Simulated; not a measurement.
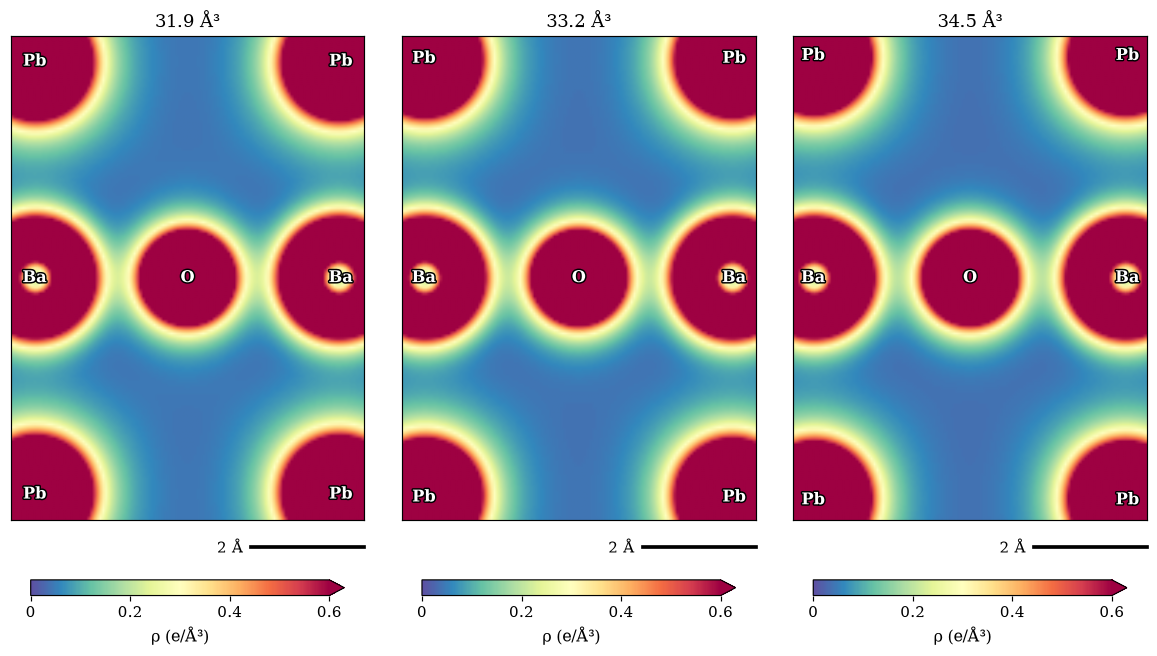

Ba3PbO. The valence charge density (pseudo) of cells scaled evenly to different volumes (given per atom above each panel), on the (101) plane of each (indices in the axes of the cell below), at one length scale and on one colour scale.

Computed with Kohn-Sham DFT of a periodic cell, PBE, built-in PAW.

The density is the valence pseudo-density of a PAW calculation; it isn't the true density close to the nuclei.

The largest cell:

```cif
data_structure
_symmetry_space_group_name_H-M 'P 1'
_symmetry_Int_Tables_number 1
_cell_length_a 5.5661
_cell_length_b 5.5661
_cell_length_c 5.5661
_cell_angle_alpha 90.000
_cell_angle_beta 90.000
_cell_angle_gamma 90.000
_cell_volume 172.44
loop_
_atom_site_label
_atom_site_type_symbol
_atom_site_fract_x
_atom_site_fract_y
_atom_site_fract_z
_atom_site_occupancy
Pb1 Pb 0.00000 0.00000 0.00000 1
Ba1 Ba 0.50000 0.50000 0.00000 1
Ba2 Ba 0.50000 0.00000 0.50000 1
Ba3 Ba 0.00000 0.50000 0.50000 1
O1 O 0.50000 0.50000 0.50000 1
```

| volume (Å³/atom) | Ba–O contact in the plane (Å) | ρ at its midpoint (e/Å³) | pressure (GPa) | 
| --- | --- | --- | --- |
| 31.89 | 2.711 | 0.256 | 2.0 | 
| 32.54 | 2.730 | ? | ? | 
| 33.19 | 2.748 | 0.237 | 0.4 | 
| 34.49 | 2.783 | 0.221 | −0.9 | 

> What values belong in the row with question marks?

Over the known rows ln ρ falls by 2.04 per Å of Ba–O distance (a least-squares line), which gives 0.246 e/Å³ at 2.730 Å; the calculation gives 0.246 e/Å³. For the pressure, a straight line in volume between the neighbouring rows gives 1.2 GPa; the calculation gives 1.2.

Timing: 4 timed runs behind this (PBE single point; inputs of 5 atoms) needed 2.8 to 3.9 s of wall time each, on 2 threads of Arm Neoverse V1. Launch command: `dft run input.yaml --threads 2 --pin off --max-ram 5120MiB --backend cpu --events-out ev --progress --plain --runs-dir out`. The hosts were shared, so the times are rough. The program was a development build.
